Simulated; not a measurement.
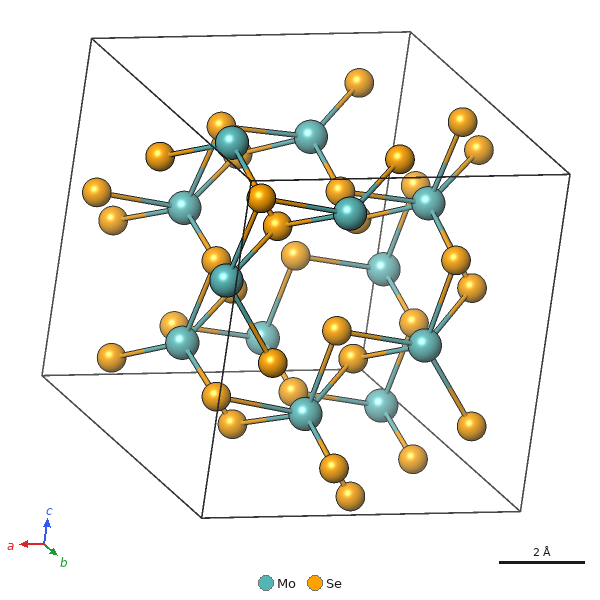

Ball-and-stick drawing of the structure, looking from a general direction. The wireframe shows the supercell. The host is MoSe2, in a cell of 39 sites, and the cell carries a charge of -3.

Which defect is modelled here, and what are its neighbours?

A molybdenum vacancy. Around the empty site lie six Se at about 2.6 Å.

Method: DFT PBE, scalar-relativistic, plane waves, PAW; a cutoff energy of 420 eV, the zone sampled with 2×2×2 points, Gaussian smearing of 0.01 eV, collinear spins.

Does the defect carry a magnetic moment?

Yes, 3.0 μB in the cell.

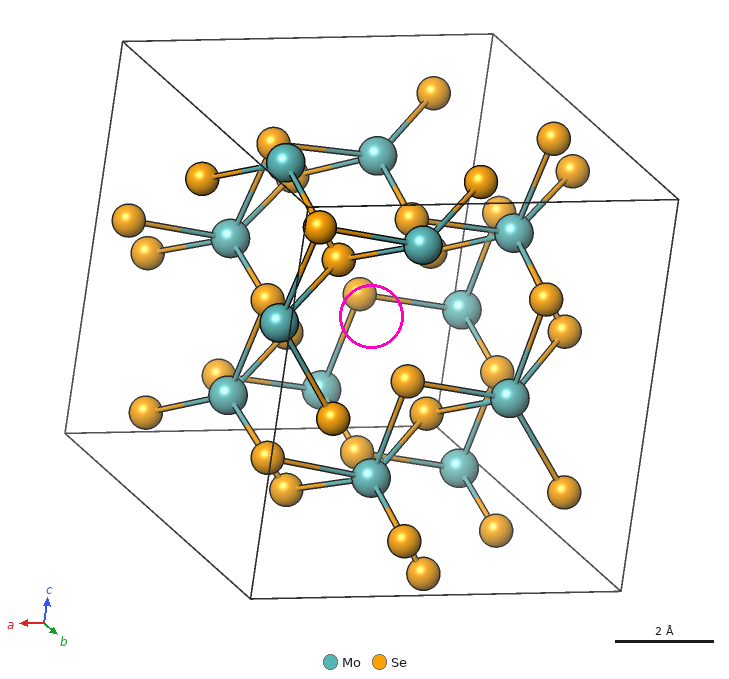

The same cell with a ring at the defect's site.

The atoms were relaxed in the host's cell with DFT PBE, scalar-relativistic, plane waves, PAW.

Timing: the PBE relaxation behind this (38 atoms in its input) took 4.2 min of wall time on 4 threads of Intel Xeon 6975P-C (Granite Rapids), with a peak memory of 5.8 GiB. The machine was shared with other jobs. The program was a development build.
